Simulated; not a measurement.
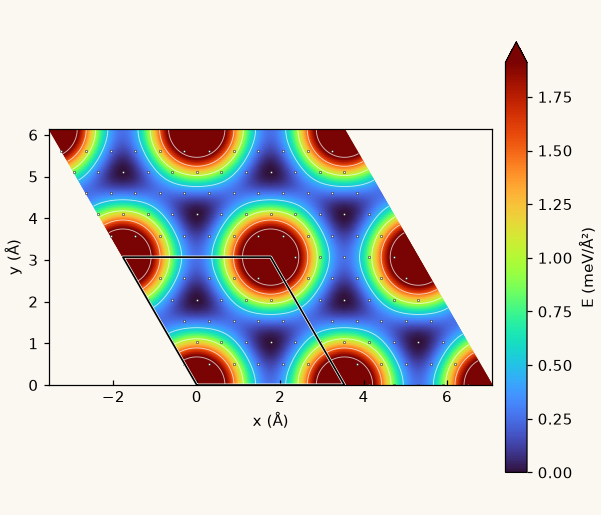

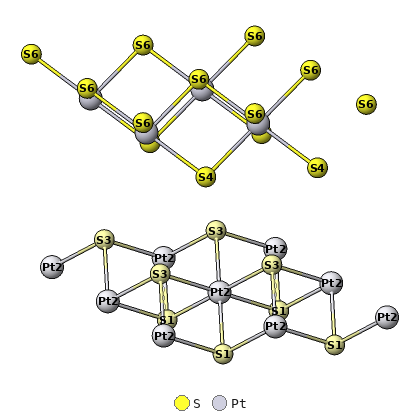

Energy landscape of a bilayer of two PtS₂ sheets (1T type), the upper one turned by 180 degrees about the normal (6 atoms in the cell). 
- The upper layer of a bilayer is slid over the lower one; relaxed at each slide: nothing; the origin of the map has S4 above S3; the distance between the facing planes is held at 3.64 Å.
- Places are given modulo a cell vector. The map is drawn in real space over the plane of the slide.
- Grid: 6 × 6 points; 7 points were computed and 29 follow by symmetry.
- Energies: meV/Å², counted from the lowest grid point.
- At a held distance the lowest stacking need not be the one that binds best once the distance relaxes.
- Computed with DFT PBE+D3(BJ), scalar-relativistic, plane waves, PAW. Settings: cutoff 420 eV, k-mesh 9×9×1, gaussian smearing 0.05 eV, no spin polarisation.

Drawn: a smooth colour map with a few white contour lines, dots at the grid points, the outline of one cell of the 2 × 2 shown, one colour for all values above the top of the scale. Between grid points the surface is interpolated. The second picture is the structure at the lowest point; the lower layer is drawn fainter.

Where are the wells?

The lowest grid point is at (2/6, 4/6) of the cell vectors; the map holds 2 wells of about this depth. The highest grid point, (0/6, 0/6) of the cell vectors, lies 2.88 meV/Å² above the lowest. On the interpolated surface the easiest way out of the lowest well to a well of about the same depth near (4/6, 2/6) of the cell vectors passes a barrier of about 0.26 meV/Å². Facing atoms of the upper layer at the lowest point: S above S of a deeper plane, the Pt behind them above S; at the highest: S above S, the Pt behind them above Pt.

The values on the grid:

```
second ↓, first →   0/6   1/6   2/6   3/6   4/6   5/6
              5/6  2.18  1.19  0.27  0.27  1.19  2.18
              4/6  0.87  0.27  0.00  0.27  0.87  1.19
              3/6  0.26  0.27  0.27  0.26  0.27  0.27
              2/6  0.87  1.19  0.87  0.27  0.00  0.27
              1/6  2.18  2.18  1.19  0.27  0.27  1.19
              0/6  2.88  2.18  0.87  0.26  0.87  2.18
```

The input of one point:

```yaml
crystal:
  lattice:
    - [3.5415269801, 0.0, 0.0]
    - [-1.7707634901, 3.067052333, 0.0]
    - [0.0, 0.0, 22.4670671688]
  atoms:
    - { symbol: S, position: [0.6666666667, 0.3333333333, 0.2002931654] }
    - { symbol: Pt, position: [0.0, 0.0, 0.255563699] }
    - { symbol: S, position: [0.3333333333, 0.6666666667, 0.3108342327] }
    - { symbol: S, position: [0.6666666667, 1.3333333333, 0.4728491487] }
    - { symbol: Pt, position: [1.3333333333, 1.6666666667, 0.5281196824] }
    - { symbol: S, position: [1.0, 1.0, 0.583390216] }
basis:
  ecutwfc: 420
kpoints:
  mp_grid: { grid: [9, 9, 1] }
hamiltonian:
  xc: pbe
  pseudopotentials: { kind: paw, paw: { folder: soft_1 } }
  dispersion: d3bj
scf:
  occupations: { method: gaussian, width: 0.05 }
output:
  forces: true
  eigenvalues: true
efield:
  axis: 3
  dipole_correction: true
  ramp_width: 0.04
```

Each point was launched as `dft run input.yaml --threads 1 --pin off --max-ram 3072MiB --backend cpu --events-out ev --progress --plain --runs-dir out`. The whole map (7 points run) took 120 s on 1 thread of Intel(R) Xeon(R) 6975P-C (Granite Rapids) (shared host).
